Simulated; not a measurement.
**TiAl₃: density, localisation and related maps**

```cif
data_structure
_symmetry_space_group_name_H-M 'P 1'
_symmetry_Int_Tables_number 1
_cell_length_a 3.9557
_cell_length_b 3.9557
_cell_length_c 3.9557
_cell_angle_alpha 90.000
_cell_angle_beta 90.000
_cell_angle_gamma 90.000
_cell_volume 61.90
loop_
_atom_site_label
_atom_site_type_symbol
_atom_site_fract_x
_atom_site_fract_y
_atom_site_fract_z
_atom_site_occupancy
Ti1 Ti 0.00000 0.00000 0.00000 1
Al1 Al 0.00000 0.50000 0.50000 1
Al2 Al 0.50000 0.00000 0.50000 1
Al3 Al 0.50000 0.50000 0.00000 1
```

Space group Pm-3m; a cell that goes back to a database of computed crystals (as listed there, or changed since), not necessarily the ambient phase.

Level of theory: Kohn-Sham DFT of a periodic cell, PBEsol, built-in PAW.

Core electrons are frozen (PAW), and the valence fields are smoothed inside the atomic spheres.

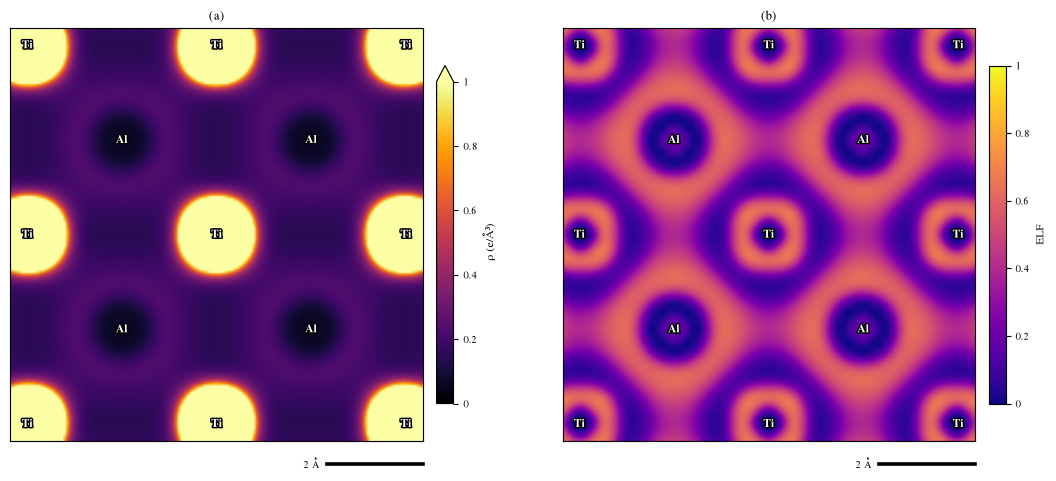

Figure 1. (a) valence charge density (pseudo); (b) electron localisation function on the (100) plane of the conventional cell.

What do the fields say about this system?

Atoms in the plane: Ti and Al. Ti–Al (2.80 Å): ρ at the midpoint is about 0.21 e/Å³; the ELF is about 0.35 at the midpoint. Between the atoms the lowest density in this plane is 0.15 e/Å³. The features right at Ti lie inside the PAW spheres, where the map follows smoothed inner orbitals and isn't to be read closely.

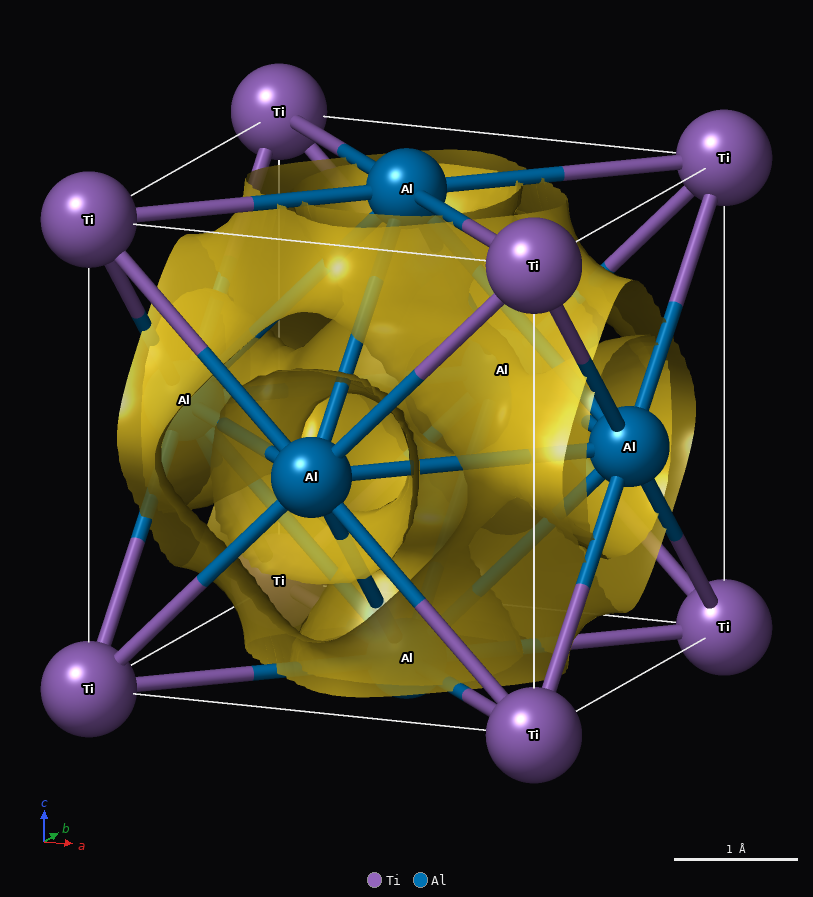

Figure 2. Isosurface of the electron localisation function at 0.55 (yellow), seen slightly off an axis. Only the valence region is drawn (cores and ρ < 0.01 e/Å³ removed). Sticks mark near contacts.

What do the ELF domains correspond to?

The surface consists of one network that runs through the whole crystal, counted in one cell of 4 atoms. Any copies at cell faces, edges or corners count once.


 Al–Al (2.80 Å): the ELF peaks at about 0.65 between the atoms.

Does the calculation give a band gap?

It is metallic or semimetallic at this level of theory: no gap opens.

Cost: a run of the PBEsol single point behind this (4 atoms in its input) took 2.6 s (wall time) on one thread of Intel Xeon at 2.3 GHz, with a peak memory of 0.37 GiB. The command was `dft run input.yaml --threads 1 --pin off --max-ram 3584MiB --backend cpu --events-out ev --progress --plain --runs-dir out`. The host was shared, and the program was a development build.
